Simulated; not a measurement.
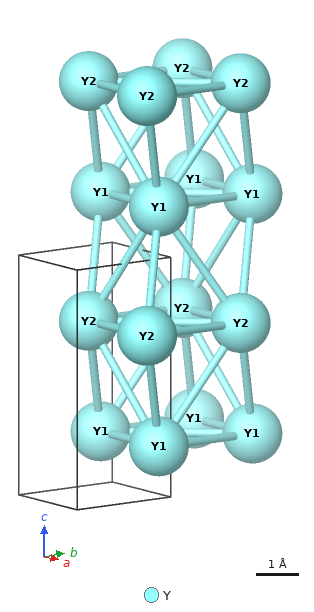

This is a symmetric starting cell of Y. Style: ball-and-stick. Shown: the cell of the calculation, repeated 2 × 2 × 2 with one cell outlined, slightly off an axis.

Level of theory: DFT PBE, scalar-relativistic, plane waves, PAW. (plane-wave cutoff 420 eV; k-point mesh 15 × 15 × 8; occupations gaussian; smearing width 0.1 eV; no spin polarisation)

Change: The cell is strained by +2.5 % along c and +5.5 % across it (volume +14.0 %), the atoms keeping their fractional coordinates. No relaxation follows. The starting cell wasn't computed here and needn't be at equilibrium, so the pressure needn't be due to the change alone.

**What does the calculation give for the changed structure?**

The pressure is −4.6 GPa (not all of it need come from the change, since the unchanged cell can be under pressure at this level too). The principal stresses (compression positive) are −4.1 GPa along c and −4.9 GPa across it. All forces vanish by symmetry. Some distances before and after: Y–Y 3.651 → 3.852 Å, Y–Y 3.564 → 3.690 Å. The space group stays P6_3/mmc (No. 194).

Drawn alike, the variant:

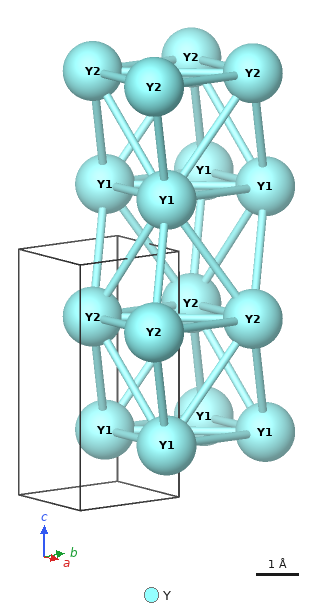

Run time: the PBE single point behind this (2 atoms in its input) took 12 s on one thread (processor not recorded). Command: `dft run input.yaml --threads 1 --pin off --max-ram 1331MiB --backend cpu --events-out ev --progress --plain --runs-dir out`. The program was a development build.
